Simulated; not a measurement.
## Electronic structure of B16HN16 (cell with a defect) in real space

Input

```
crystal:
  lattice:
    - [-5.0122276274, 2.8938109699, 3.2948837584]
    - [0.0, -5.7876219398, 3.2948837584]
    - [5.0122276274, 2.8938109699, 3.2948837584]
  atoms:
    - { symbol: B, position: [0.2496975441, 0.7496975441, 0.9996975441] }
    - { symbol: B, position: [0.4996975441, 0.4996975441, 0.9996975441] }
    - { symbol: B, position: [0.7496975441, 0.2496975441, 0.9996975441] }
    - { symbol: B, position: [0.9996975441, 0.7496975441, 0.2496975441] }
    - { symbol: B, position: [0.9996975441, 0.9996975441, 0.9996975441] }
    - { symbol: B, position: [0.2570702103, 0.50598761, 0.2614974042], spin: 0.2 }
    - { symbol: B, position: [0.4996975441, 0.2496975441, 0.2496975441] }
    - { symbol: B, position: [0.7472271448, 0.7386706734, 0.4972416055], spin: 0.2 }
    - { symbol: B, position: [0.7496975441, 0.9996975441, 0.2496975441] }
    - { symbol: B, position: [0.9996975441, 0.4996975441, 0.4996975441] }
    - { symbol: B, position: [0.2496975441, 0.2496975441, 0.4996975441] }
    - { symbol: B, position: [0.4996975441, 0.7496975441, 0.7496975441] }
    - { symbol: B, position: [0.4996975441, 0.9996975441, 0.4996975441] }
    - { symbol: B, position: [0.7496975441, 0.4996975441, 0.7496975441] }
    - { symbol: B, position: [0.9996975441, 0.2496975441, 0.7496975441] }
    - { symbol: B, position: [0.2496975441, 0.9996975441, 0.7496975441] }
    - { symbol: "N", position: [0.5827354559, 0.0827354559, 0.3327354559] }
    - { symbol: "N", position: [0.8327354559, 0.8327354559, 0.3327354559] }
    - { symbol: "N", position: [0.0827354559, 0.5827354559, 0.3327354559] }
    - { symbol: "N", position: [0.3327354559, 0.0827354559, 0.5827354559] }
    - { symbol: "N", position: [0.3324047917, 0.3382189985, 0.3268912733], spin: 0.2 }
    - { symbol: "N", position: [0.566479037, 0.8244257203, 0.5895954927], spin: 0.2 }
    - { symbol: "N", position: [0.8327354559, 0.5827354559, 0.5827354559] }
    - { symbol: "N", position: [0.0827354559, 0.0827354559, 0.8327354559] }
    - { symbol: "N", position: [0.0827354559, 0.3327354559, 0.5827354559] }
    - { symbol: "N", position: [0.3327354559, 0.8327354559, 0.8327354559] }
    - { symbol: "N", position: [0.5827354559, 0.5827354559, 0.8327354559] }
    - { symbol: "N", position: [0.8327354559, 0.0827354559, 0.0827354559] }
    - { symbol: "N", position: [0.8327354559, 0.3327354559, 0.8327354559] }
    - { symbol: "N", position: [0.0827354559, 0.8327354559, 0.0827354559] }
    - { symbol: "N", position: [0.3327354559, 0.5827354559, 0.0827354559] }
    - { symbol: "N", position: [0.5827354559, 0.3327354559, 0.0827354559] }
    - { symbol: H, position: [0.5157357158, 0.5648069943, 0.4215072866], spin: 0.2 }
  host:
    lattice:
      - [1.2530569068, 0.7234527425, 3.2948837584]
      - [-1.2530569068, 0.7234527425, 3.2948837584]
      - [0.0, -1.446905485, 3.2948837584]
    atoms:
      - { symbol: B, position: [0.9996975441, 0.9996975441, 0.9996975441] }
      - { symbol: "N", position: [0.3327354559, 0.3327354559, 0.3327354559] }
basis:
  ecutwfc: 420
  xc_grid: 2
kpoints:
  mp_grid: { grid: [2, 2, 2], shift: [0.5, 0.5, 0.5] }
hamiltonian:
  xc: pbe
  dispersion: d3bj
scf:
  occupations: { method: gaussian, width: 0.01 }
output:
  forces: true
  stress: false
  eigenvalues: true
  populations: true
  charged_corrections:
    defect_position: [0.5, 0.578125, 0.421875]
    epsilon: [[6.5997, 0.0, 0.0], [0.0, 6.5997, 0.0], [0.0, 0.0, 3.0904]]
  write_density: true
  write_potential: true
  elf: true
  volumetric_format: npy
magnetization:
  spin_polarized: true
relax:
  adjacent_minimum: "off"
  f_tol: 0.025
  max_steps: 45
```

Launched as:

```sh
dft run input.yaml --threads 4 --pin off --max-ram 10240MiB --backend cpu --events-out ev --progress --plain --runs-dir out
```

The fields are those of the run's last geometry, not of the input's.

Spin-polarised.

Theory: DFT PBE+D3(BJ), scalar-relativistic, plane waves, PAW.

The density is the valence pseudo-density of a PAW calculation; it isn't the true density close to the nuclei.

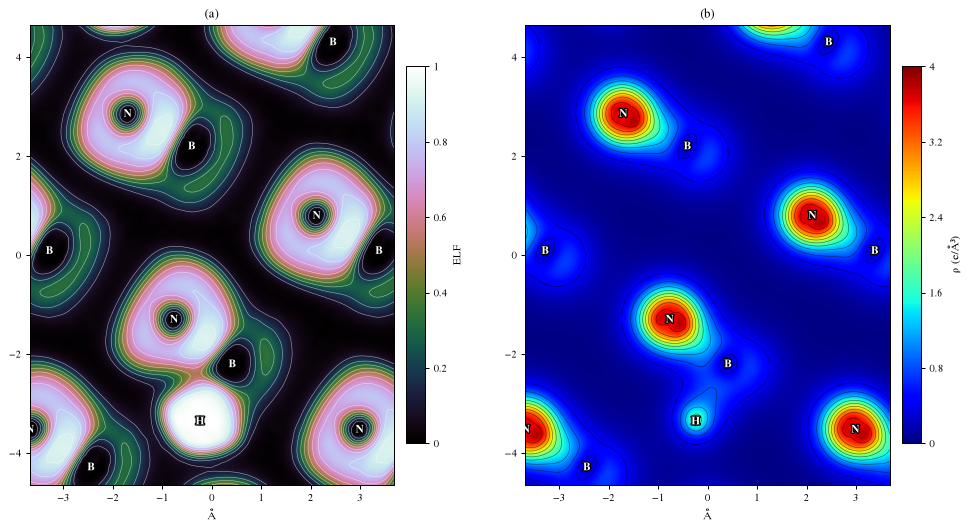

Figure 1. (a) electron localisation function; (b) valence electron density on the (11̄0) plane of the calculation cell.

Q: Describe what can be read from this map.

A: The section cuts through B, N and H sites.
B–H (1.33 Å): the density is about 0.83 e/Å³ at the midpoint; the ELF climbs to about 1 towards the hydrogen, as it does in any bond to H.
B–N (1.45 Å): ρ at the midpoint is about 1.8 e/Å³; the ELF peaks at about 0.90 between the atoms; a polar covalent bond.
B–N (1.48 Å): the density is about 1.7 e/Å³ at the midpoint; the ELF peaks at about 0.90 between the atoms (a shared but strongly polarised pair).
Between the atoms the lowest density in this plane is 0.02 e/Å³.
The ELF also peaks beside N, away from the bonds: lone-pair regions.

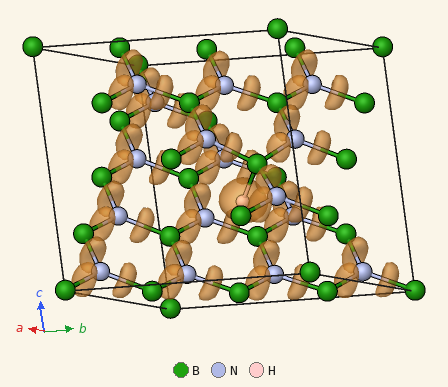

Figure 2. Isosurface of the electron localisation function at 0.85 (orange), seen at an oblique angle. Core shells and regions of very low density are left out. Sticks mark near contacts.

Q: Where are the electrons localised?

A: The ELF exceeds this value in 48 regions between bonded B–N atoms (shared pairs) and one region around a hydrogen nucleus, counted in one cell of 33 atoms. Regions shared between cells count once.


 B–N (1.44 Å): the ELF peaks at about 0.90 between the atoms: a shared but strongly polarised pair.

Q: Metal or insulator at this level of theory?

A: It is gapped, with a Kohn–Sham gap of 0.80 eV at the computed k-points, an upper bound to the gap of this method.

Time and hardware: the PBE+D3(BJ) relaxation behind this (33 atoms in its input) took 78 s on 4 threads of Arm Neoverse V2, with a peak memory of 0.86 GiB. The machine was shared, and the program was a development build.
